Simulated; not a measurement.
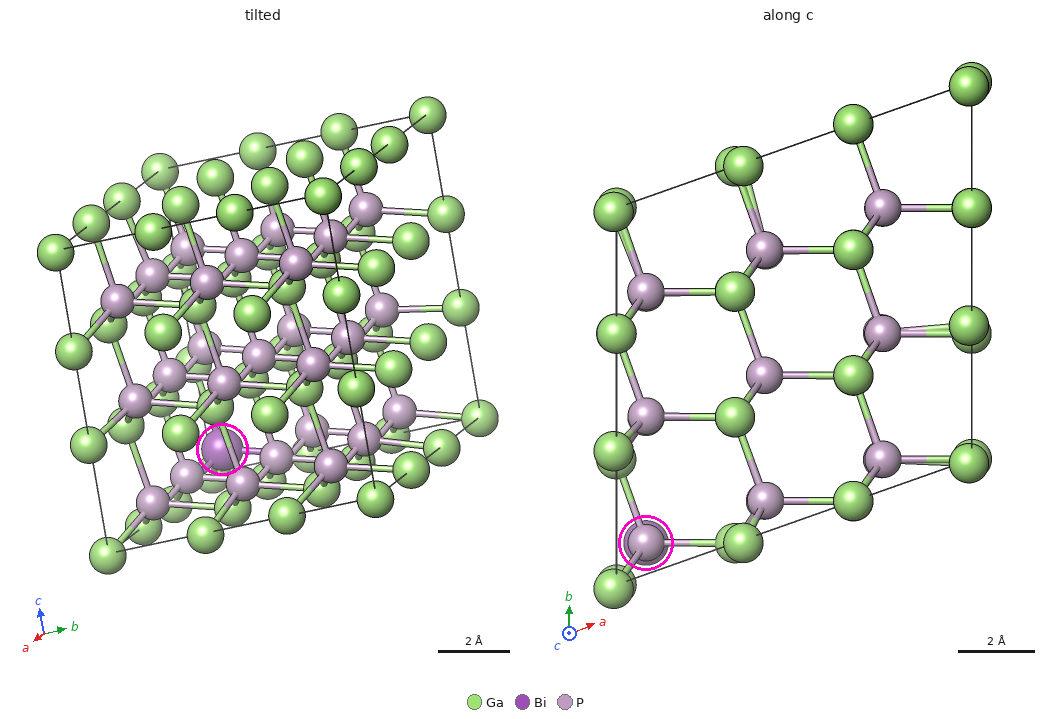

A ball-and-stick rendering, viewed slightly off an axis and along the c axis. The outline marks the simulation cell.

Size of the cell: a = 11.562 Å, b = 11.562 Å, c = 11.562 Å, α = 60.00°, β = 60.00°, γ = 60.00°.

Treated as bonds: Bi–Ga up to 3.26 Å, Ga–P up to 2.97 Å (cut-off distances).

The composition is Ga27BiP26.

What are the crystal system and the lattice centring?

Answer. Face-centred cubic.

Name the atom inside the ring and give its neighbours.

Answer. It is the only bismuth atom in the cell, bonded to four Ga in a tetrahedral arrangement at about 2.6 Å.

Give the coordination environment of P.

Answer. Each P has four Ga in a tetrahedral arrangement at about 2.3 Å.

How do the bonded atoms link up through the crystal?

Answer. The bonds build a three-dimensional framework.

The initial geometry was a structure as deposited in the Crystallography Open Database, repeated into a supercell with a point defect put in. The atoms were relaxed in a fixed cell with DFT, PBE, plane-wave PAW, scalar-relativistic, frozen cores.

At this level of theory the cell isn't at rest (compressed, at 4 GPa), so its distances can differ from those at equilibrium, the more so the softer the solid.

Run time: the run behind this (54 atoms in its input) took 2 min on 4 threads of Intel Xeon Platinum 8488C (Sapphire Rapids), with a peak memory of 6.6 GiB. The command was `dft run input.yaml --threads 4 --pin off --max-ram 8192MiB --backend cpu --events-out ev --progress --plain --runs-dir out`. The host was shared, so the time is rough. The program was a development build.
